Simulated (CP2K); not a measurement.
## Energy of SrCl2 along an even scaling of the cell

System: SrCl2 (Fm-3m, 3 atoms in the cell).
Method: Kohn-Sham DFT of a periodic cell, LDA, GTH-PADE with UZH-TZVP basis, no spin polarisation (CP2K 2026.2).

The 6 runs differ only in the geometry, by an even scaling of the cell at fixed fractional positions. The structure derives from an entry of the Crystallography Open Database.

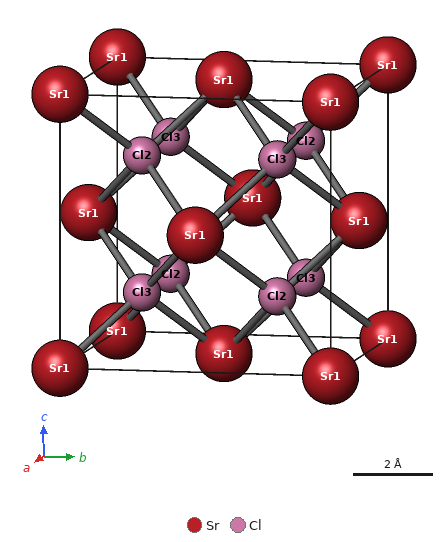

Figure 1. The structure of run 4 (ball-and-stick view of the cell 4 times as large as that of the calculation, set on its symmetry axes, seen slightly off an axis; atoms are numbered from 1 in the order of the input).

**Input of run 4**
```
&GLOBAL
  PROJECT srcl2_eos
  RUN_TYPE ENERGY_FORCE
  PRINT_LEVEL LOW
&END GLOBAL
&FORCE_EVAL
  METHOD QS
  STRESS_TENSOR ANALYTICAL
  &DFT
    BASIS_SET_FILE_NAME BASIS_MOLOPT_UZH
    POTENTIAL_FILE_NAME GTH_POTENTIALS
    WFN_RESTART_FILE_NAME previous-RESTART.kp
    &MGRID
      CUTOFF 600
      REL_CUTOFF 60
      NGRIDS 5
    &END MGRID
    &QS
      METHOD GPW
      EPS_DEFAULT 1.0E-10
    &END QS
    &KPOINTS
      SCHEME MONKHORST-PACK 7 7 7
      GAMMA_CENTERED T
      SYMMETRY T
      SYMMETRY_BACKEND SPGLIB
    &END KPOINTS
    &SCF
      SCF_GUESS RESTART
      EPS_SCF 1.0E-6
      MAX_SCF 100
      ADDED_MOS 12
      CHOLESKY OFF
      EPS_EIGVAL 1.0E-7
      &DIAGONALIZATION ON
        ALGORITHM STANDARD
      &END DIAGONALIZATION
      &MIXING ON
        METHOD BROYDEN_MIXING
        ALPHA 0.4
        BETA 1.5
        NBUFFER 8
      &END MIXING
      &SMEAR ON
        METHOD FERMI_DIRAC
        ELECTRONIC_TEMPERATURE [K] 580.226
      &END SMEAR
    &END SCF
    &XC
      &XC_FUNCTIONAL
        &LDA_X
        &END LDA_X
        &LDA_C_PW
        &END LDA_C_PW
      &END XC_FUNCTIONAL
    &END XC
    &PRINT
      &KPOINTS ON
      &END KPOINTS
      &MULLIKEN ON
      &END MULLIKEN
      &MO ON
        ENERGIES T
        OCCUPATION_NUMBERS T
        &EACH
          QS_SCF 0
        &END EACH
        ADD_LAST NUMERIC
      &END MO
    &END PRINT
  &END DFT
  &SUBSYS
    &CELL
      ABC 4.9659435071 4.9659435071 4.9659435072
      ALPHA_BETA_GAMMA 60.0000000001 59.9999999999 59.9999999995
      PERIODIC XYZ
    &END CELL
    &COORD
      SCALED
      Sr  0.0000000000 0.0000000000 0.0000000000
      Cl  0.7500000000 0.7500000000 0.7500000000
      Cl  0.2500000000 0.2500000000 0.2500000000
    &END COORD
    &KIND Sr
      BASIS_SET TZVP-MOLOPT-PBE-GTH-q10
      POTENTIAL GTH-PADE-q10
    &END KIND
    &KIND Cl
      BASIS_SET TZVP-MOLOPT-PBE-GTH-q7
      POTENTIAL GTH-PADE-q7
    &END KIND
    &PRINT
      &ATOMIC_COORDINATES ON
      &END ATOMIC_COORDINATES
      &CELL ON
      &END CELL
      &SYMMETRY ON
      &END SYMMETRY
    &END PRINT
  &END SUBSYS
  &PRINT
    &FORCES ON
    &END FORCES
    &STRESS_TENSOR ON
    &END STRESS_TENSOR
  &END PRINT
&END FORCE_EVAL
```

Command:
```bash
OMP_NUM_THREADS=1 cp2k.psmp -i srcl2_eos.inp -o srcl2_eos.out
```

Lattice vectors (Å) and fractional positions of run 4:
```
   4.965944    0.000000    0.000000
   2.482972    4.300633    0.000000
   2.482972    1.433544    4.054676
Sr  0.000000  0.000000  0.000000
Cl  0.750000  0.750000  0.750000
Cl  0.250000  0.250000  0.250000
```

Run 2 has the same physical settings and fractional positions; its lattice vectors (Å) are:
```
   4.866598    0.000000    0.000000
   2.433299    4.214597    0.000000
   2.433299    1.404866    3.973561
```

**Results, with one run withheld**

```csv
run,volume per atom (Å³),"free energy per atom, from the lowest run given (meV)",pressure (GPa),gap on the mesh (eV)
1,26.601,0.00,0.01,5.10
2,27.167,?,?,?
3,27.733,5.97,−1.64,4.94
4,28.865,22.30,−2.93,4.78
5,29.431,33.65,−3.48,4.71
6,29.997,46.80,−3.96,4.64
```

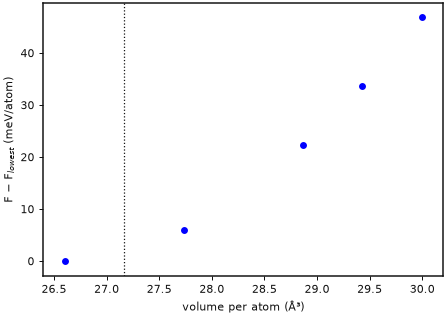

Figure 2. Free energy per atom of the runs given; the dotted line marks run 2.

Fit the runs given and predict run 2.

A cubic polynomial in V^(−2/3) (the Birch–Murnaghan form), fitted to the 5 runs given, misses them by under 0.01 meV per atom. With x = V^(−2/3) − 0.10722 Å⁻², it reads F = 15.779 − 6295.1 x + 6.1925e+05 x² + 1.7231e+06 x³ (meV per atom). At run 2 it gives 1.53 meV per atom, and the run itself gives 1.54. The slope of the fit gives a pressure −dF/dV of −0.86 GPa there, and the run prints −0.86 GPa. The fit has its minimum at 26.608 Å³ per atom, where V d²F/dV² gives 43.5 GPa: the bulk modulus at this level, since symmetry fixes the shape and the positions. The gap on the mesh goes, without turning, from 5.10 eV in run 1 to 4.64 eV in run 6; run 2 has 5.02 eV. These are gaps of this functional on this mesh, which can miss the band edges; they aren't the measured gap.

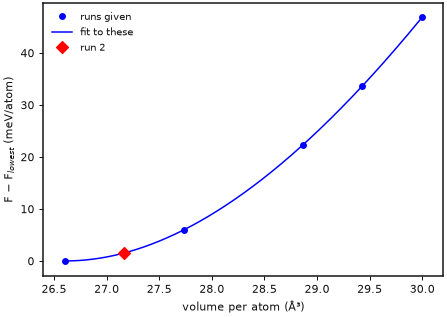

Figure 3. The fit and the withheld run.

**Some lines of the output (run 2)**
```
[...]
 MO| E(Fermi):            0.132085 a.u.          3.594221 eV
 MO| Band gap:            0.285558 a.u.          7.770431 eV
 MO| Band gap:            0.263993 a.u.          7.183609 eV
 MO| Band gap:            0.235589 a.u.          6.410712 eV
 MO| Band gap:            0.211642 a.u.          5.759062 eV
 MO| Band gap:            0.238903 a.u.          6.500881 eV
 MO| Band gap:            0.265642 a.u.          7.228475 eV
 MO| Band gap:            0.251040 a.u.          6.831158 eV
 MO| Band gap:            0.240644 a.u.          6.548260 eV
 MO| Band gap:            0.227966 a.u.          6.203262 eV
 MO| Band gap:            0.238901 a.u.          6.500816 eV
 MO| Band gap:            0.249384 a.u.          6.786083 eV
 MO| Band gap:            0.241178 a.u.          6.562775 eV
 MO| Band gap:            0.264714 a.u.          7.203229 eV
```

Cost: 6 timed runs behind this (LDA single point; inputs of 3 atoms) took 11 to 13 s of wall time each (median 12 s), on one thread of Arm Neoverse V2. The hosts were shared with other jobs, which can slow a run.
